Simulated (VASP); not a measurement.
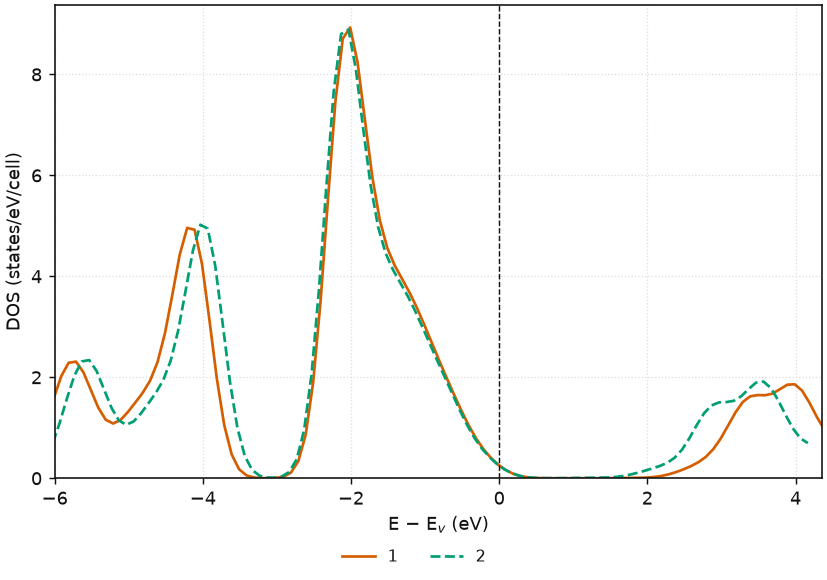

Total densities of states of zincblende CuI, space group F-43m (No. 216), 2 atoms in the primitive cell (cubic a = 5.946 Å), by two methods on the same cell. The DOS curves are built from the levels of the k mesh with Gaussians 0.55 eV wide, which also blur the band edges; ripples of that width can come from the mesh. Each is counted from its own valence-band top.

Which curve is which? The methods: PBEsol, r2SCAN.

1 is r2SCAN; 2 is PBEsol. r2SCAN gives a gap of 1.79 eV and PBEsol gives a gap of 1.19 eV.

Settings. r2SCAN: VASP PAW PBE potentials, release 64 (Cu, I), no spin polarisation, no spin-orbit coupling, 8×8×8 k mesh, 520 eV cutoff, Gaussian smearing of 0.03 eV (VASP 6.6.1). PBEsol: VASP PAW PBE potentials, release 64 (Cu, I), no spin polarisation, no spin-orbit coupling, 8×8×8 k mesh, 600 eV cutoff, Gaussian smearing of 0.03 eV (VASP 6.6.1).

Gaps are the smallest over all k points computed. The PAW data sets were made with another functional. Spin-orbit coupling is left out, which matters for I. LDA, GGA and most meta-GGA functionals understate gaps. The cell was derived from a database entry in an earlier step, so it needn't be the measured one.

Wall times with 2 atoms in the input: PBEsol cell relaxation, 9.6 s on 8 MPI ranks; r2SCAN band structure, 4.7 min on one MPI rank. They ran on Intel Xeon Platinum 8488C (Sapphire Rapids). Launch command of the longer: `mpirun -np 1 vasp_std > vasp.out`. The times give a sense of scale, and aren't a controlled comparison. The hosts were shared with other jobs, which can slow a run.
